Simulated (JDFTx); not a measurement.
# A series of single points on AlCo

System: AlCo (2 atoms in the cell).
Method: Kohn-Sham DFT of a periodic cell, PBEsol, PseudoDojo-SR-PBEsol-0.4.1-standard, spin-polarised (JDFTx 1.7.0 (patched build)).

The 7 runs differ only in the geometry, by an even scaling of the cell at fixed fractional positions. The structure derives from a Materials Project entry.

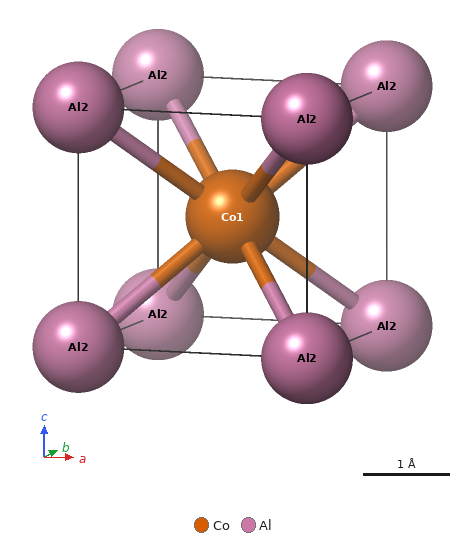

Figure 1. The structure of run 4 (ball-and-stick view of the cell of the calculation, seen slightly off an axis; atoms are numbered from 1 in the order of the input). An atom can appear more than once, as a periodic image.

## Input of run 4
```
lattice \
    5.3278999018     0.0000000000     0.0000000000 \
    0.0000000000     5.3278999018     0.0000000000 \
    0.0000000000     0.0000000000     5.3278999018
coords-type Lattice
ion Co     0.5000000000     0.5000000000     0.5000000000 1
ion Al     0.0000000000     0.0000000000     0.0000000000 1

ion-species pseudo/Co.upf
ion-species pseudo/Al.upf
elec-cutoff 48 384
elec-ex-corr gga-PBEsol
kpoint-folding 9 9 9
elec-smearing Fermi 0.0018374661
elec-n-bands 17
spintype z-spin
initial-magnetic-moments Co 2
elec-initial-magnetization 2 no
electronic-SCF nIterations 100 energyDiffThreshold 1e-09
electronic-minimize nIterations 30 energyDiffThreshold 1e-7
forces-output-coords Cartesian

dump-name run.$VAR
dump End Ecomponents EigStats BandEigs Kpoints Forces Stress ElecDensity Dtot
```

Command:
```bash
jdftx -c 1 -i AlCo.in -o AlCo.out
```

Lattice vectors (Å) and fractional positions of run 4:
```
   2.819403    0.000000    0.000000
   0.000000    2.819403    0.000000
   0.000000    0.000000    2.819403
Co  0.500000  0.500000  0.500000
Al  0.000000  0.000000  0.000000
```

Run 5 differs from it as follows:
```diff
-    5.3278999018     0.0000000000     0.0000000000 \
-    0.0000000000     5.3278999018     0.0000000000 \
-    0.0000000000     0.0000000000     5.3278999018
+    5.3631850354     0.0000000000     0.0000000000 \
+    0.0000000000     5.3631850354     0.0000000000 \
+    0.0000000000     0.0000000000     5.3631850354
```

## Results, with one run withheld

| run | volume per atom (Å³) | free energy per atom, from the lowest run given (meV) | pressure (GPa) |
| --- | --- | --- | --- |
| 1 | 10.533 | 30.56 | 14.52 |
| 2 | 10.758 | 13.82 | 9.41 |
| 3 | 10.982 | 3.87 | 4.82 |
| 4 | 11.206 | 0.00 | 0.68 |
| 5 | 11.430 | ? | ? |
| 6 | 11.654 | 8.24 | −6.41 |
| 7 | 11.878 | 19.32 | −9.44 |

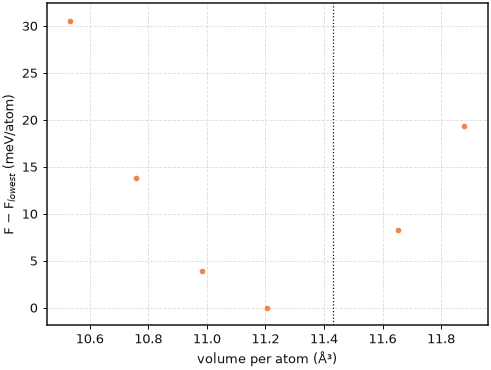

Figure 2. Free energy per atom of the runs given; the dotted line marks run 5.

Fit the runs given and predict run 5.

A cubic polynomial in V^(−2/3) (the Birch–Murnaghan form), fitted to the 6 runs given, misses them by at most 0.01 meV per atom. With x = V^(−2/3) − 0.20034 Å⁻², it reads F = 0.41685 + 882.82 x + 3.8511e+05 x² + 38790 x³ (meV per atom). At run 5 it gives 1.64 meV per atom, and the run itself gives 1.64. The slope of the fit gives a pressure −dF/dV of −3.00 GPa there, and the run prints −3.05 GPa. The two needn't agree exactly: the fit is approximate, and the printed stress carries an error of its own. The fit has its minimum at 11.248 Å³ per atom, where V d²F/dV² gives 193 GPa: the bulk modulus at this level, since symmetry fixes the shape and the positions.

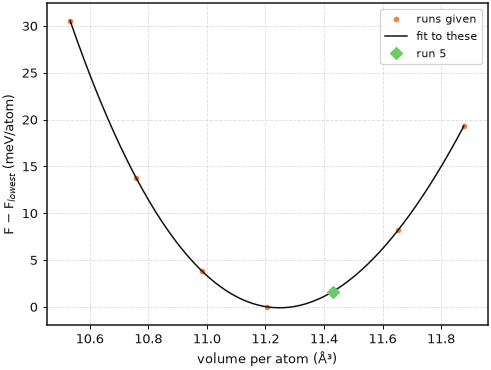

Figure 3. The fit and the withheld run.

## Some lines of the output (run 5)
```
[...]
unit cell volume = 154.265
     Etot =     -144.5645134544427037
        F =     -144.5646831796599372
	HOMO-LUMO gap: +0.005930
	Optical gap  : +0.028400 at state 68 ( [ +0.333333 +0.444444 +0.444444 ] spin -1 )
```

Time and hardware: 7 timed runs behind this (PBEsol equation of state; inputs of 2 atoms) took 63 to 70 s of wall time each (median 66 s), on one thread of AMD EPYC 9R45 (Zen 5). The hosts were shared with other jobs.
